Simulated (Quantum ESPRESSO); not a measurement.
## Fields calculation of Tl (part 1 of 2)

The run: fields calculation of Tl (P-1, 2 atoms in the cell). Method and program: Kohn-Sham DFT of a periodic cell, LDA, GBRV 1.5 PBEsol, no spin polarisation (Quantum ESPRESSO 7.5).

The structure derives from an entry of the Crystallography Open Database. Some settings of this run were made unusual or wrong on purpose.

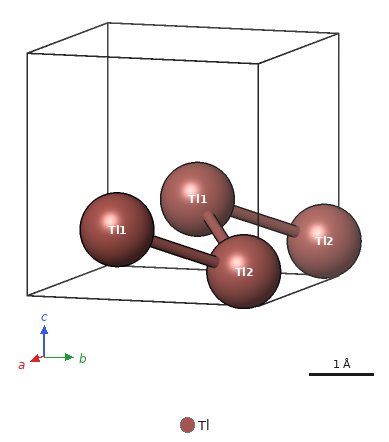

Figure 1. The structure (ball-and-stick view of the cell of the calculation, seen slightly off an axis; bonded neighbours outside the cell are drawn too; atoms are numbered from 1 in the order of the input). Near neighbours in the crystal (not all of them lie inside the picture): Tl has 2 Tl at 2.48 to 2.63 Å.

### Input file
```
&CONTROL
  calculation = 'scf'
  prefix = 'pwscf'
  outdir = './tmp'
  pseudo_dir = './pseudo'
  tprnfor = .true.
  tstress = .true.
  disk_io = 'low'
/
&SYSTEM
  ibrav = 0
  nat = 2
  ntyp = 1
  ecutwfc = 45
  ecutrho = 360
  nbnd = 20
  input_dft = 'pz'
  occupations = 'smearing'
  smearing = 'fd'
  degauss = 0.00734986
/
&ELECTRONS
  conv_thr = 1d-22
  electron_maxstep = 60
  mixing_beta = 0.5
/
ATOMIC_SPECIES
Tl   204.3800 tl_pbesol_v1.2.uspp.F.UPF
CELL_PARAMETERS angstrom
   0.0000000000   -3.8820000000    0.0000000000
  -3.8820000000    0.0000000000    0.0000000000
   0.0000000000    0.0000000000   -3.8820000000
ATOMIC_POSITIONS crystal
Tl     0.5133056200    0.5673595300    0.3615287200
Tl     0.9866943800    0.9326404700    0.1384712800
K_POINTS automatic
7 7 7 0 0 0
```

Hardware: 1 thread of Intel Xeon (Granite Rapids), 16 GiB of memory available, shared host.

Launched with:
```bash
OMP_NUM_THREADS=1 pw.x -in pw.in > pw.out
```

### What the program printed
```
This program is part of the open-source Quantum ESPRESSO suite
     for quantum simulation of materials; please cite
         "P. Giannozzi et al., J. Phys.:Condens. Matter 21 395502 (2009);
         "P. Giannozzi et al., J. Phys.:Condens. Matter 29 465901 (2017);
         "P. Giannozzi et al., J. Chem. Phys. 152 154105 (2020);
          URL
     in publications or presentations arising from this work. More details at

     IMPORTANT: XC functional enforced from input :
     Exchange-correlation= PZ
                           (   1   1   0   0   0   0   0)
     Any further DFT definition will be discarded
     Please, verify this is what you really want

     Message from routine setup:
     using ibrav=0 with symmetry is DISCOURAGED, use correct ibrav instead

     G-vector sticks info
     --------------------
     sticks:   dense  smooth     PW     G-vecs:    dense   smooth      PW
     Sum        1549     777    233                45553    16135    2601

     Using Slab Decomposition

     bravais-lattice index     =            0
     lattice parameter (alat)  =       7.3359  a.u.
     unit-cell volume          =     394.7873 (a.u.)^3
     number of atoms/cell      =            2
     number of atomic types    =            1
     number of electrons       =        26.00
     number of Kohn-Sham states=           20
     kinetic-energy cutoff     =      45.0000  Ry
     charge density cutoff     =     360.0000  Ry
     scf convergence threshold =      1.0E-22
     mixing beta               =       0.5000
     number of iterations used =            8  plain     mixing
     Exchange-correlation= PZ
                           (   1   1   0   0   0   0   0)

     celldm(1)=   7.335917  celldm(2)=   0.000000  celldm(3)=   0.000000
     celldm(4)=   0.000000  celldm(5)=   0.000000  celldm(6)=   0.000000

     crystal axes: (cart. coord. in units of alat)
               a(1) = (   0.000000  -1.000000   0.000000 )
               a(2) = (  -1.000000   0.000000   0.000000 )
               a(3) = (   0.000000   0.000000  -1.000000 )

     reciprocal axes: (cart. coord. in units 2 pi/alat)
               b(1) = ( -0.000000 -1.000000 -0.000000 )
               b(2) = ( -1.000000 -0.000000 -0.000000 )
               b(3) = ( -0.000000 -0.000000 -1.000000 )

     PseudoPot. # 1 for Tl read from file:
     tl_pbesol_v1.2.uspp.F.UPF
     Pseudo is Ultrasoft + core correction, Zval = 13.0
     Generated by new atomic code, or converted to UPF format
     Using radial grid of  899 points,  6 beta functions with:
                l(1) =   0
                l(2) =   0
                l(3) =   1
                l(4) =   1
                l(5) =   2
                l(6) =   2
     Q(r) pseudized with  6 coefficients,  rinner =    1.100   1.100   1.100
                                                       1.100   1.100

     atomic species   valence    mass     pseudopotential
     Tl               13.00   204.38000     Tl( 1.00)

      2 Sym. Ops., with inversion, found ( 1 have fractional translation)

   Cartesian axes

     site n.     atom                  positions (alat units)
         1        Tl     tau(   1) = (  -0.5673595  -0.5133056  -0.3615287  )
         2        Tl     tau(   2) = (  -0.9326405  -0.9866944  -0.1384713  )

     number of k points=   172  Fermi-Dirac smearing, width (Ry)=  0.0073

     Number of k-points >= 100: set verbosity='high' to print them.

     Dense  grid:    45553 G-vectors     FFT dimensions: (  48,  48,  48)

     Smooth grid:    16135 G-vectors     FFT dimensions: (  32,  32,  32)

     Check: negative core charge=   -0.000002

     Initial potential from superposition of free atoms

     starting charge      25.9912, renormalised to      26.0000

     negative rho (up, down):  9.808E-02 0.000E+00
     Starting wfcs are   18 randomized atomic wfcs +    2 random wfcs

     Self-consistent Calculation

     iteration #  1     ecut=    45.00 Ry     beta= 0.50
     Davidson diagonalization with overlap
     ethr =  1.00E-02,  avg # of iterations =  6.7

     Threshold (ethr) on eigenvalues was too large:
     Diagonalizing with lowered threshold

     Davidson diagonalization with overlap
     c_bands:  1 eigenvalues not converged
     ethr =  8.16E-05,  avg # of iterations =  8.8

     negative rho (up, down):  9.814E-02 0.000E+00

     total energy              =    -289.09214933 Ry
     estimated scf accuracy    <       0.02464940 Ry

     iteration #  2     ecut=    45.00 Ry     beta= 0.50
     Davidson diagonalization with overlap
     ethr =  9.48E-05,  avg # of iterations =  2.0

     negative rho (up, down):  9.890E-02 0.000E+00

     total energy              =    -289.09653874 Ry
     estimated scf accuracy    <       0.00077751 Ry

     iteration #  3     ecut=    45.00 Ry     beta= 0.50
     Davidson diagonalization with overlap
     ethr =  2.99E-06,  avg # of iterations =  6.3

     negative rho (up, down):  9.946E-02 0.000E+00

     total energy              =    -289.09675491 Ry
     estimated scf accuracy    <       0.00015126 Ry

     iteration #  4     ecut=    45.00 Ry     beta= 0.50
     Davidson diagonalization with overlap
     ethr =  5.82E-07,  avg # of iterations =  2.2

     negative rho (up, down):  9.960E-02 0.000E+00

     total energy              =    -289.09677837 Ry
     estimated scf accuracy    <       0.00001413 Ry

     iteration #  5     ecut=    45.00 Ry     beta= 0.50
     Davidson diagonalization with overlap
     ethr =  5.43E-08,  avg # of iterations =  2.3

     negative rho (up, down):  9.959E-02 0.000E+00

     total energy              =    -289.09678114 Ry
     estimated scf accuracy    <       0.00000023 Ry

     iteration #  6     ecut=    45.00 Ry     beta= 0.50
     Davidson diagonalization with overlap
     ethr =  8.99E-10,  avg # of iterations =  8.4

     negative rho (up, down):  9.959E-02 0.000E+00

     total energy              =    -289.09678196 Ry
     estimated scf accuracy    <       0.00000012 Ry

     iteration #  7     ecut=    45.00 Ry     beta= 0.50
     Davidson diagonalization with overlap
     ethr =  4.57E-10,  avg # of iterations =  2.5

     negative rho (up, down):  9.959E-02 0.000E+00

     total energy              =    -289.09678200 Ry
     estimated scf accuracy    <       0.00000002 Ry

     iteration #  8     ecut=    45.00 Ry     beta= 0.50
     Davidson diagonalization with overlap
     ethr =  6.39E-11,  avg # of iterations =  2.5

     negative rho (up, down):  9.959E-02 0.000E+00

     total energy              =    -289.09678200 Ry
     estimated scf accuracy    <          3.6E-10 Ry

     iteration #  9     ecut=    45.00 Ry     beta= 0.50
     Davidson diagonalization with overlap
     ethr =  1.39E-12,  avg # of iterations =  6.5

     negative rho (up, down):  9.959E-02 0.000E+00

     total energy              =    -289.09678200 Ry
     estimated scf accuracy    <          2.5E-10 Ry

     iteration # 10     ecut=    45.00 Ry     beta= 0.50
     Davidson diagonalization with overlap
     ethr =  9.67E-13,  avg # of iterations =  3.0

     negative rho (up, down):  9.959E-02 0.000E+00

     total energy              =    -289.09678200 Ry
     estimated scf accuracy    <          1.3E-10 Ry

     iteration # 11     ecut=    45.00 Ry     beta= 0.50
     Davidson diagonalization with overlap
     ethr =  4.91E-13,  avg # of iterations =  2.0

     negative rho (up, down):  9.959E-02 0.000E+00

     total energy              =    -289.09678200 Ry
     estimated scf accuracy    <          1.8E-12 Ry

     iteration # 12     ecut=    45.00 Ry     beta= 0.50
     Davidson diagonalization with overlap
     ethr =  1.00E-13,  avg # of iterations =  1.9

     negative rho (up, down):  9.959E-02 0.000E+00

     total energy              =    -289.09678200 Ry
     estimated scf accuracy    <          1.5E-14 Ry

     iteration # 13     ecut=    45.00 Ry     beta= 0.50
     Davidson diagonalization with overlap
     ethr =  1.00E-13,  avg # of iterations =  1.0

     negative rho (up, down):  9.959E-02 0.000E+00

     total energy              =    -289.09678200 Ry
     estimated scf accuracy    <          1.2E-14 Ry

     iteration # 14     ecut=    45.00 Ry     beta= 0.50
     Davidson diagonalization with overlap
     ethr =  1.00E-13,  avg # of iterations =  1.0

     negative rho (up, down):  9.959E-02 0.000E+00

     total energy              =    -289.09678200 Ry
     estimated scf accuracy    <          1.5E-14 Ry

     iteration # 15     ecut=    45.00 Ry     beta= 0.50
     Davidson diagonalization with overlap
     ethr =  1.00E-13,  avg # of iterations =  1.0

     negative rho (up, down):  9.959E-02 0.000E+00

     total energy              =    -289.09678200 Ry
     estimated scf accuracy    <          6.2E-16 Ry

     iteration # 16     ecut=    45.00 Ry     beta= 0.50
     Davidson diagonalization with overlap
     ethr =  1.00E-13,  avg # of iterations =  1.0

     negative rho (up, down):  9.959E-02 0.000E+00

     total energy              =    -289.09678200 Ry
     estimated scf accuracy    <          9.2E-17 Ry

     iteration # 17     ecut=    45.00 Ry     beta= 0.50
     Davidson diagonalization with overlap
     ethr =  1.00E-13,  avg # of iterations =  1.0

     negative rho (up, down):  9.959E-02 0.000E+00

     total energy              =    -289.09678200 Ry
     estimated scf accuracy    <          3.1E-16 Ry

     iteration # 18     ecut=    45.00 Ry     beta= 0.50
     Davidson diagonalization with overlap
     ethr =  1.00E-13,  avg # of iterations =  1.0

     negative rho (up, down):  9.959E-02 0.000E+00

     total energy              =    -289.09678200 Ry
     estimated scf accuracy    <          7.0E-17 Ry

     iteration # 19     ecut=    45.00 Ry     beta= 0.50
     Davidson diagonalization with overlap
     ethr =  1.00E-13,  avg # of iterations =  1.0

     negative rho (up, down):  9.959E-02 0.000E+00

     total energy              =    -289.09678200 Ry
     estimated scf accuracy    <          2.9E-17 Ry

     iteration # 20     ecut=    45.00 Ry     beta= 0.50
     Davidson diagonalization with overlap
     ethr =  1.00E-13,  avg # of iterations =  1.0

     negative rho (up, down):  9.959E-02 0.000E+00

     total energy              =    -289.09678200 Ry
     estimated scf accuracy    <          2.3E-18 Ry

     iteration # 21     ecut=    45.00 Ry     beta= 0.50
     Davidson diagonalization with overlap
     ethr =  1.00E-13,  avg # of iterations =  1.0

     negative rho (up, down):  9.959E-02 0.000E+00

     total energy              =    -289.09678200 Ry
     estimated scf accuracy    <          1.1E-17 Ry

     iteration # 22     ecut=    45.00 Ry     beta= 0.50
     Davidson diagonalization with overlap
     ethr =  1.00E-13,  avg # of iterations =  1.0

     negative rho (up, down):  9.959E-02 0.000E+00

     total energy              =    -289.09678200 Ry
     estimated scf accuracy    <          1.7E-18 Ry

     iteration # 23     ecut=    45.00 Ry     beta= 0.50
     Davidson diagonalization with overlap
     ethr =  1.00E-13,  avg # of iterations =  1.0

     negative rho (up, down):  9.959E-02 0.000E+00
```

Run time: the Quantum ESPRESSO run behind this (2 atoms in its input) needed 3 min of wall time on one thread of Intel Xeon 6975P-C (Granite Rapids). The machine was shared with other jobs, which can slow a run.
